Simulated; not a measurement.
Start from this file.

```cif
data_structure
_symmetry_space_group_name_H-M 'P 63/m m c'
_symmetry_Int_Tables_number 194
_cell_length_a 2.4988
_cell_length_b 2.4988
_cell_length_c 4.1609
_cell_angle_alpha 90.000
_cell_angle_beta 90.000
_cell_angle_gamma 120.000
_cell_volume 22.50
loop_
_atom_site_label
_atom_site_type_symbol
_atom_site_symmetry_multiplicity
_atom_site_Wyckoff_symbol
_atom_site_fract_x
_atom_site_fract_y
_atom_site_fract_z
_atom_site_occupancy
C1 C 4 f 0.33333 0.66667 0.06280 1
```

Q: Work out the structure from the coordinates.

A: The element is carbon. The lattice is primitive hexagonal and the space group P6_3/mmc (No. 194). Prototype: hexagonal diamond (lonsdaleite type). The cell holds four atoms. The C atoms are each bonded to four C in a tetrahedral arrangement at 1.53 to 1.56 Å. The bonds build a three-dimensional framework.

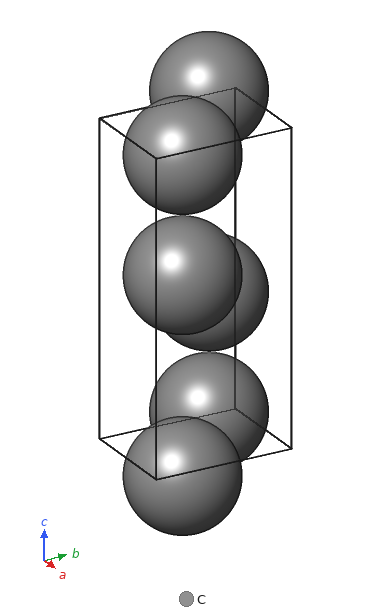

Crystal structure, space-filling style, seen slightly off an axis. The edges of the conventional unit cell are marked. Colours: carbon grey.

The structure was taken from an entry, possibly a prediction, of the Crystallography Open Database. Earlier steps of the study may have refined or changed the cell and positions. The program was used for an electronic-structure calculation on it.

Time and hardware: a run of the calculation behind this (4 atoms in its input, 2 SCF iterations) needed 0.91 s on one thread of Arm Neoverse V2, with a peak memory of 0.28 GiB. Launch command: `dft run input.yaml --threads 1 --pin off --max-ram 4096MiB --backend cpu --events-out ev --progress --plain --runs-dir out`. The host was shared with other jobs. The program was a development build.
